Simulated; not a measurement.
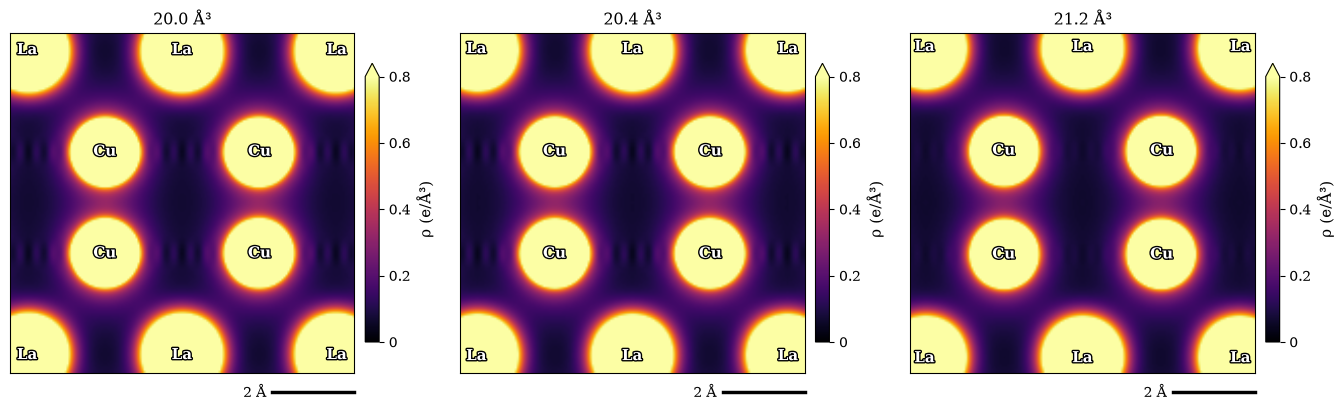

LaCu$_{2}$. The valence pseudo-density of cells scaled evenly to different volumes (given per atom above each panel), on the (110) plane of each (indices in the axes of the cell below), at one length scale and on one colour scale.

Method: Kohn-Sham DFT of a periodic cell, PBE, built-in PAW.

The largest cell:

```
La Cu
1.0
     4.37378    0.00000    0.00000
    -2.18689    3.78780    0.00000
     0.00000    0.00000    3.84429
La Cu
1 2
Direct
  0.00000 0.00000 0.00000
  0.66667 0.33333 0.50000
  0.33333 0.66667 0.50000
```

| volume (Å³/atom) | Cu–Cu contact in the plane (Å) | ρ at its midpoint (e/Å³) | pressure (GPa) | 
| --- | --- | --- | --- |
| 19.98 | 2.475 | 0.326 | 3.7 | 
| 20.40 | 2.492 | 0.316 | 2.1 | 
| 20.81 | 2.509 | ? | ? | 
| 21.23 | 2.525 | 0.297 | −0.8 | 

What values belong in the row with question marks?

Answer. Over the known rows ln ρ falls by 1.87 per Å of Cu–Cu distance (a least-squares line), which gives 0.306 e/Å³ at 2.509 Å; the calculation gives 0.307 e/Å³. For the pressure, a straight line in volume between the neighbouring rows gives 0.7 GPa; the calculation gives 0.6.

Timing: 4 timed runs behind this (PBE single point; inputs of 3 atoms) took 2.2 to 3.2 s of wall time each, on 2 threads of Intel Xeon at 2.7 GHz. Launch command: `dft run input.yaml --threads 2 --pin off --max-ram 5120MiB --backend cpu --events-out ev --progress --plain --runs-dir out`. The hosts were shared, and the program was a development build.
